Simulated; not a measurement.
Cell and atoms:

```
Mn O
1.0
     4.11824    0.00000    0.00000
     0.00000    4.24352    0.00000
     0.00000    0.00000    2.72213
Mn O
2 4
Cartesian
  0.0000 0.0000 0.0000
  2.0591 2.1218 1.3611
  3.2370 0.7513 1.3611
  2.9404 2.8730 0.0000
  1.1778 1.3705 0.0000
  0.8813 3.4923 1.3611
```

Q: Summarise the structure in words.

A: The solid is MnO₂. The structure has Pnnm (No. 58) symmetry and a primitive orthorhombic lattice. Atoms per cell: 6 (2 Mn, 4 O). The Mn atoms are each bonded to six O in a distorted octahedral arrangement at 1.79 to 1.81 Å. O is linked to three Mn at 1.79 to 1.81 Å. Some metal-metal contacts may not be counted. The bonds build a three-dimensional framework.

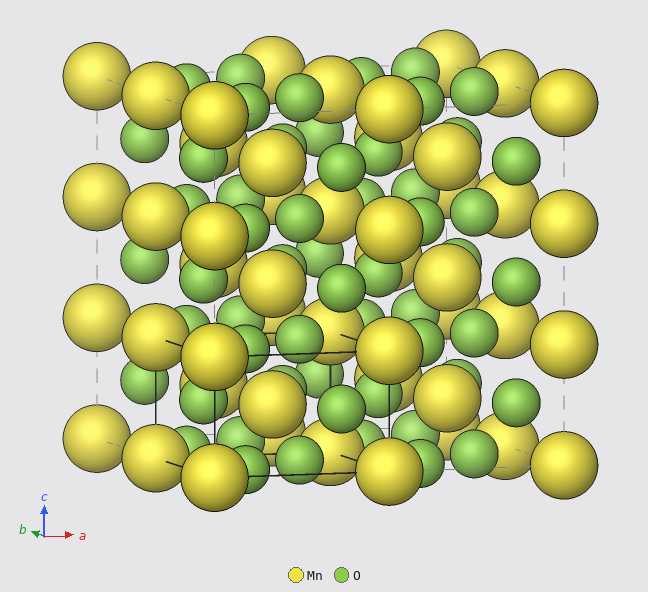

Spheres-only representation of a periodic structure, projected slightly off an axis. 2×2×3 cells are drawn; the solid outline is the conventional unit cell. Colours: manganese yellow, oxygen green.

Starting structure: a structure listed in the Materials Project. Earlier steps of the study may have refined or changed the cell and positions. The program was used for an electronic-structure calculation on it.

At this level of theory the cell isn't at rest (compressed, at 61 GPa and force components up to 0.8 eV/Å), so its distances can differ from those at equilibrium, the more so the softer the solid.

Timing: the PBE single point behind this (6 atoms in its input) took 58 s on one thread of Arm Neoverse V1, with a peak memory of 0.63 GiB. Command: `dft run input.yaml --threads 1 --pin off --max-ram 2560MiB --backend cpu --events-out ev --progress --plain --runs-dir out`. The host was shared, and the program was a development build.
